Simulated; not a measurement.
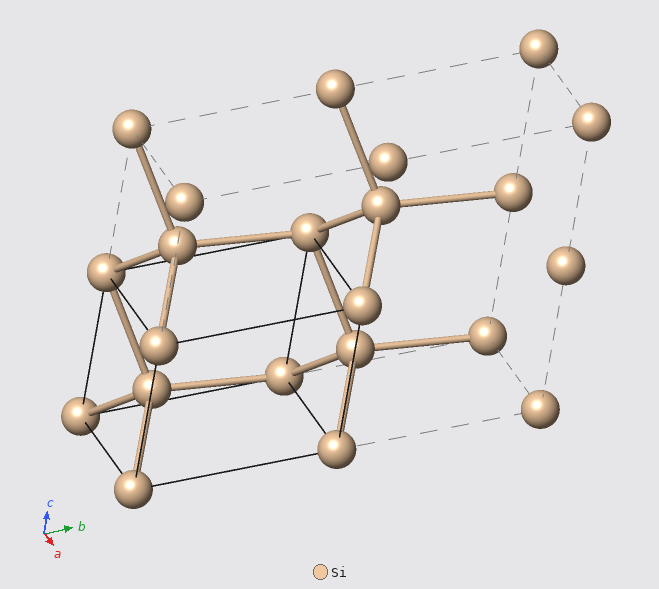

Ball-and-stick drawing of the structure, looking slightly off an axis. Solid lines give the simulation cell, repeated here 1×2×2 times.

Input for the calculation:
```yaml
crystal:
  lattice:
    - [-0.0387902063, 2.7221197381, 2.7221197381]
    - [2.7221197381, -0.0387902063, 2.7221197381]
    - [2.6833295318, 2.6833295318, 0.0]
  atoms:
    - { symbol: Si, position: [0.2517876212, 0.2517876212, 0.2482123788] }
    - { symbol: Si, position: [-0.0017876212, -0.0017876212, 0.0017876212] }
kpoints:
  mp_grid: { grid: [8, 8, 8] }
  band_path:
    path:
      - [0.0, 0.0, 0.0]
      - [0.5, 0.0, 0.5]
      - [0.625, 0.25, 0.625]
      - [0.375, 0.375, 0.75]
      - [0.5, 0.5, 0.5]
      - [0.5, 0.25, 0.75]
      - [0.450521, 0.450521, 0.0]
    npoints: 1
hamiltonian:
  xc: r2scan
scf:
  occupations: { method: fixed }
  n_extra_bands: 4
output:
  forces: true
  stress: true
  eigenvalues: true
```
Run as:
```sh
dft run input.yaml --threads 4 --pin off --max-ram 5529MiB --backend cpu --events-out ev --progress --plain --runs-dir out
```

Level of theory and settings: DFT, r2SCAN, plane waves, PAW, E_cut = 500 eV, k-points on an 8×8×8 grid, no spin polarisation.

Does it come out as a metal, or with a gap?

A semiconductor at this level, with a gap of 0.56 eV, indirect; the smallest direct gap is 2.44 eV.

How far is the cell from zero pressure?

The computed pressure is 0.0 GPa, close to zero. The stress isn't hydrostatic: its largest component is 2.3 GPa in size.

The structure was taken from a structure listed in the Materials Project. The cell was then strained or its atoms displaced on purpose. An electronic-structure calculation with the program was run on it.

Time and hardware: the r2SCAN single point behind this (2 atoms in its input) took 1.5 s (wall time) on 4 threads of Arm Neoverse V2, with a peak memory of 0.45 GiB. The host was shared, so the time is rough. The program was a development build.
